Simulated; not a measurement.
**A series of single points on LiRhO2**

System: LiRhO2 (4 atoms in the cell).
Method: DFT PBE, scalar-relativistic, plane waves, PAW, no spin polarisation.

The 9 runs differ only in the geometry, by a strain of the cell at fixed fractional positions. Against run 5, the strain is εzz = η. The structure derives from an entry of the Crystallography Open Database.

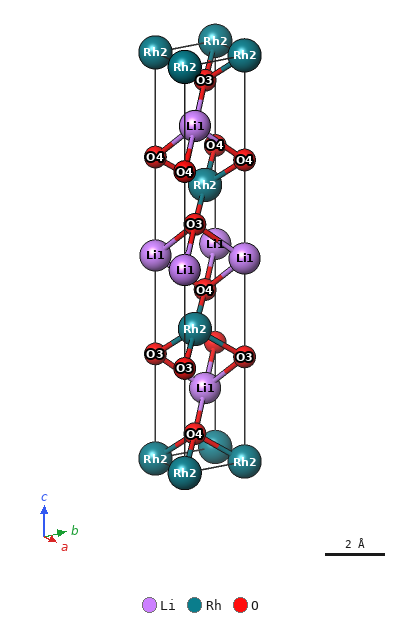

Figure 1. The structure of run 5 (ball-and-stick view of the cell 3 times as large as that of the calculation, set on its symmetry axes, seen slightly off an axis; atoms are numbered from 1 in the order of the input).

**Input of run 5**
```yaml
crystal:
  lattice:
    - [1.56225, 0.9019654579, 4.7230954925]
    - [-1.56225, 0.9019654579, 4.7230954925]
    - [0.0, -1.8039309162, 4.7230954924]
  atoms:
    - { symbol: Li, position: [0.5, 0.5, 0.5] }
    - { symbol: Rh, position: [0.0, 0.0, 0.0] }
    - { symbol: O, position: [0.2576090277, 0.2576090277, 0.2576090277] }
    - { symbol: O, position: [0.7423909723, 0.7423909723, 0.7423909723] }
basis:
  ecutwfc: 520.0
kpoints:
  mp_grid: { grid: [12, 12, 12] }
hamiltonian:
  xc: pbe
scf:
  occupations: { method: gaussian, width: 0.05 }
output:
  forces: true
  stress: true
  eigenvalues: true
```

Command:
```bash
dft run input.yaml --threads 1 --pin off --max-ram 2048MiB --backend cpu --events-out ev --progress --plain --runs-dir out
```

Run 6 differs from it as follows:
```diff
-    - [1.56225, 0.9019654579, 4.7230954925]
-    - [-1.56225, 0.9019654579, 4.7230954925]
-    - [0.0, -1.8039309162, 4.7230954924]
+    - [1.56225, 0.9019654579, 4.7821333334]
+    - [-1.56225, 0.9019654579, 4.7821333334]
+    - [0.0, -1.8039309162, 4.7821333333]
```

**Results, with one run withheld**

```csv
run,strain parameter η (%),"free energy per atom, from the lowest run given (meV)",pressure (GPa),gap on the mesh (eV)
1,−5.0002,6.32,1.38,1.21
2,−3.7503,2.25,−0.53,1.24
3,−2.4997,0.17,−2.34,1.27
4,−1.2498,0.00,−4.04,1.30
5,0.0000,1.67,−5.64,1.31
6,1.2500,?,?,?
7,2.4999,10.23,−8.57,1.25
8,3.7498,17.00,−9.91,1.22
9,5.0003,25.36,−11.17,1.19
```

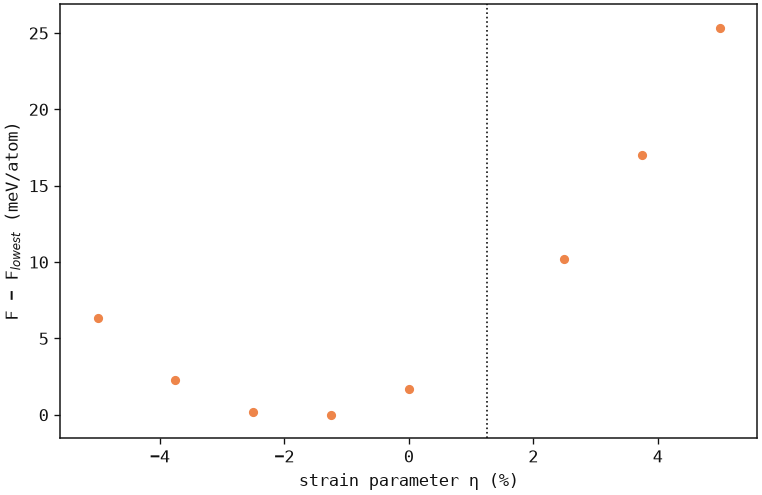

Figure 2. Free energy per atom of the runs given; the dotted line marks run 6.

What should run 6 give?

A cubic polynomial in the coordinate, fitted to the 8 runs given, misses them by at most 0.01 meV per atom. With x = η + 0.1562, it reads F = 1.3544 + 1.8703 x + 0.56962 x² − 0.0057578 x³ (meV per atom). At run 6 it gives 5.09 meV per atom, and the run itself gives 5.10. The fit has its minimum at η = −1.7590 %. The gap on the mesh lies between 1.19 eV (run 9) and 1.31 eV (run 5); run 6 has 1.29 eV. These are gaps of this functional on this mesh, which can miss the band edges; they aren't the measured gap.

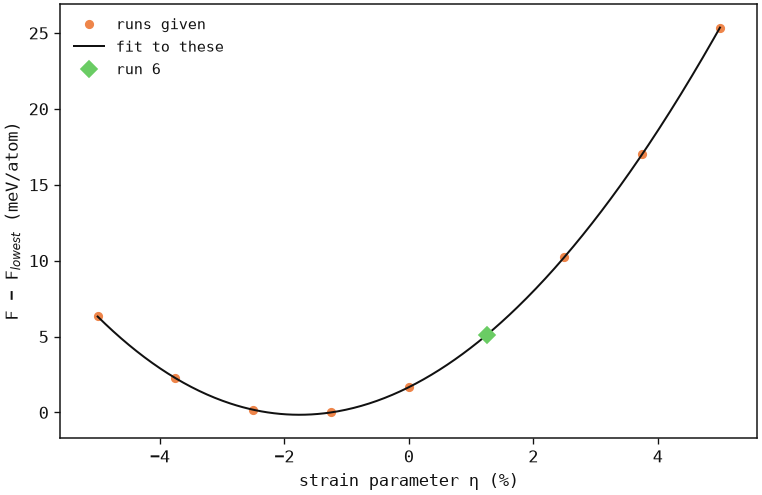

Figure 3. The fit and the withheld run.

**Output, shortened to warnings, some set-up lines, iterations and results (run 6)**
```
Basis set: ecut = 520 eV, 1085 PW (Γ), FFT grids on a1−a3, a2−a3, a3, exchange–correlation on 48×48×80 points (8 copies of the dense FFT grid, shifted against one another)
Symmetry: 12 space group operations
k-points: 189 of 1728
Initial density: superposition of atomic densities (neutral atoms: chi_scale 0, normalization atom), corrected by the library's trained network
[...]
SCF iter   1: F=—  HF=-7742.357067 eV  |F-HF|=—  |Δ(HF+E_count)|=         —  Δρ=2.65e-3  dr2=6.84e-4  ethr=1.77e-3  ⟨swp⟩=6.0  Hψ=16597  notcnv=0
SCF iter   2: F=—  HF=-7742.358748 eV  |F-HF|=—  |Δ(HF+E_count)|=   1.68e-3  Δρ=1.24e-3  dr2=1.04e-4  ethr=2.14e-6  ⟨swp⟩=2.2  Hψ=8007  notcnv=0
SCF iter   3: F=—  HF=-7742.358868 eV  |F-HF|=—  |Δ(HF+E_count)|=   1.21e-4  Δρ=3.06e-4  dr2=8.18e-6  ethr=3.26e-7  ⟨swp⟩=2.0  Hψ=6804  notcnv=0
SCF iter   4: F=—  HF=-7742.358880 eV  |F-HF|=—  |Δ(HF+E_count)|=   1.15e-5  Δρ=4.96e-5  dr2=2.75e-7  ethr=2.56e-8  ⟨swp⟩=2.0  Hψ=6615  notcnv=0
SCF iter   5: F=-7742.358880 eV  HF=-7742.358880 eV  |F-HF|=2.30e-8  |Δ(HF+E_count)|=   3.96e-7  Δρ=1.32e-5  dr2=1.33e-8  ethr=8.58e-10  ⟨swp⟩=2.0  Hψ=6804  notcnv=0
SCF iter   6: F=-7742.358880 eV  HF=-7742.358880 eV  |F-HF|=6.73e-11  |Δ(HF+E_count)|=   2.52e-8  Δρ=6.13e-7  dr2=6.27e-11  ethr=4.15e-11  ⟨swp⟩=2.0  Hψ=11297  notcnv=0
SCF 1 converged in 6 iterations: F = -7742.358880 eV  dr2 = 6.27e-11
SCF converged after 6 iterations
Free energy (F): -7742.358880 eV
Harris-Foulkes:  -7742.358880 eV  (|F-HF|=6.73e-11)
Internal energy: -7742.358880 eV  (E = F + TS)
E sigma→0 (E₀):  -7742.358880 eV
Fermi energy:    11.337885 eV
--- Per-component energies (eV) ---
  E_band       = -316.597960
  E_kinetic    = 940.546375
  E_local      = -3238.877681  (includes V_loc(G=0)·N_el)
  E_nonlocal   = 419.316230
  E_hartree    = 1197.787659
  E_xc         = -378.378316
  E_vxc        = -478.238249  (∫ρ·V_xc dr)
  E_paw        = -3923.868640  (= ΣΔE_a)
  E_vpaw       = -354.921420  (= ΣTr[D̂ρ^β])
  E_aug_tail   = 0.001782  (compensation charges beyond the density's cutoff)
  E_ewald      = -2758.886289
  E_smearing   = -0.000000  (= −TS)
  E_closure    = 0.000000  (closes the sum)
  Σ components = -7742.358880   (vs F -7742.358880, Δ=0.00e0)
--- Forces (eV/Å), atoms counted from 1 ---
  atom   1  Li    -0.00000000     0.00000000    -0.00000000
  atom   2  Rh     0.00000000     0.00000000     0.00000000
  atom   3  O     -0.00000000    -0.00000000     0.39550791
  atom   4  O      0.00000000     0.00000000    -0.39550791
  max |Σ_I F_I| component: 5.78e-19 eV/Å
--- Stress (GPa, compression-positive) ---
       -7.962067       0.000000       0.000000
        0.000000      -7.962067      -0.000000
        0.000000      -0.000000      -5.512119
  P = ⅓ Tr σ = -7.1454 GPa (-71.454 kbar)
```

Run times: 9 timed runs behind this (PBE single point; inputs of 4 atoms) took 4.4 to 4.8 s of wall time each (median 4.5 s), on one thread of Intel Xeon 6975P-C (Granite Rapids). The hosts were shared, so the times are rough. The program was a development build.
